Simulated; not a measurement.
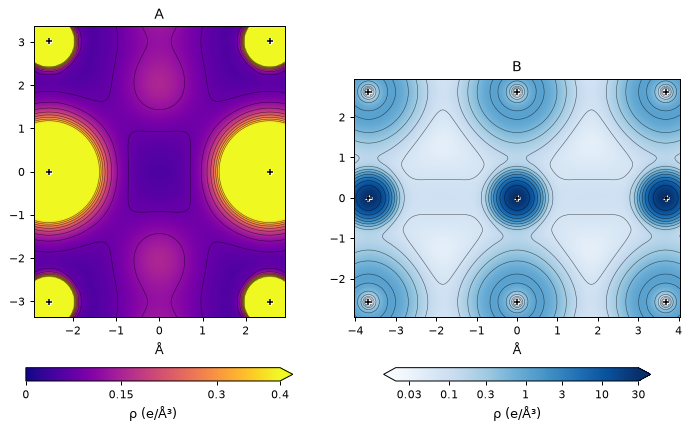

The valence electron density of 2 systems, each on a plane through atoms (crosses mark nuclei in the plane).

Method: DFT PBEsol, scalar-relativistic, plane waves, PAW.

System 1: LiPb, the (100) plane of the conventional cell. Space group R-3m; changed on purpose from its base cell (strain +0.025 along x and y, -0.025 along z, atoms carried along); computed without spin polarisation.

System 2: MgS, the (100) plane of the conventional cell. Space group I4mm; changed on purpose from its base cell (all S atoms moved +0.025 Å, as atom 2 towards its neighbour atom 1 (Mg) at 2.602 A).

```
Mg S
1.0
     2.60165    2.60165    0.00000
     2.60165   -2.60165    0.00000
     0.00000    0.00000   -5.20330
Mg S
2 2
Cartesian
  2.6016 0.0000 -2.6016
  0.0000 0.0000 0.0000
  0.0000 0.0000 -2.6266
  2.6016 0.0000 -0.0250
```

Which map belongs to which system?

Answer. Panel A is system 1, LiPb: the plane holds Li and Pb. Li–Pb (3.02 Å): the density is about 0.15 e/Å³ at the midpoint. Panel B is system 2, MgS: the plane holds Mg and S. Mg–S (2.58 Å): ρ at the midpoint is about 0.28 e/Å³.

Of two timed runs behind this (PBEsol single point; inputs of 2 atoms), the shorter took 5.2 s of wall time and the longer 14 s, on one thread of Arm Neoverse N1. Launch command: `dft run input.yaml --threads 1 --pin off --max-ram 2560MiB --backend cpu --events-out ev --progress --plain --runs-dir out`. The hosts were shared, and the program was a development build.
